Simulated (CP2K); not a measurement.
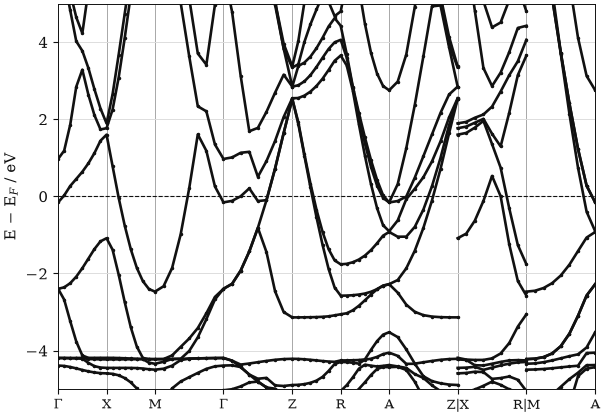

Band structure. Energies are counted from the Fermi level.

### What lattice type does the k path imply?

A primitive tetragonal lattice: the path Γ–X–M–Γ–Z–R–A–Z|X–R|M–A runs through the special points of its Brillouin zone.

System: CuAl$_{2}$, space group P4/mmm (No. 123), 3 atoms in the cell.

```cif
data_structure
_symmetry_space_group_name_H-M 'P4/mmm'
_symmetry_Int_Tables_number 123
_cell_length_a 4.1052
_cell_length_b 4.1052
_cell_length_c 2.8913
_cell_angle_alpha 90.000
_cell_angle_beta 90.000
_cell_angle_gamma 90.000
_cell_volume 48.73
loop_
_atom_site_label
_atom_site_type_symbol
_atom_site_symmetry_multiplicity
_atom_site_Wyckoff_symbol
_atom_site_fract_x
_atom_site_fract_y
_atom_site_fract_z
_atom_site_occupancy
Cu1 Cu 1 a 0.00000 0.00000 0.00000 1
Al1 Al 2 e 0.00000 0.50000 0.50000 1
```

CP2K 2026.2; LDA, GTH_POTENTIALS Cu GTH-PADE-q11, Al GTH-PADE-q3; TZVP-MOLOPT-PBE-GTH basis, no spin polarisation, no spin-orbit coupling, 7×7×9 k mesh, Fermi-Dirac smearing of 0.05 eV.

### Is there a gap at the Fermi level?

A metal: bands cross the Fermi level along this path.

### Which levels at Γ lie nearest to the Fermi level?

At Γ the nearest levels lie 0.16 eV below and 0.97 eV above the Fermi level.

The basis of atomic orbitals isn't converged, which shifts gaps and empty levels. The k mesh is thin for a metal, so its Fermi level is uncertain. The cell is at −5 GPa in this functional and basis. The cell comes from a database of computed structures, and whether it is the stable form of this composition wasn't checked. Bands are joined in order of energy, so crossings between the computed points show as kinks or gaps.

Cost: the LDA band structure behind this (3 atoms in its input) took 2.4 min of wall time on one thread of Arm Neoverse N1. Command: `OMP_NUM_THREADS=1 cp2k.psmp -i al2cu_bands.inp -o al2cu_bands.out`. The host was shared with other jobs.
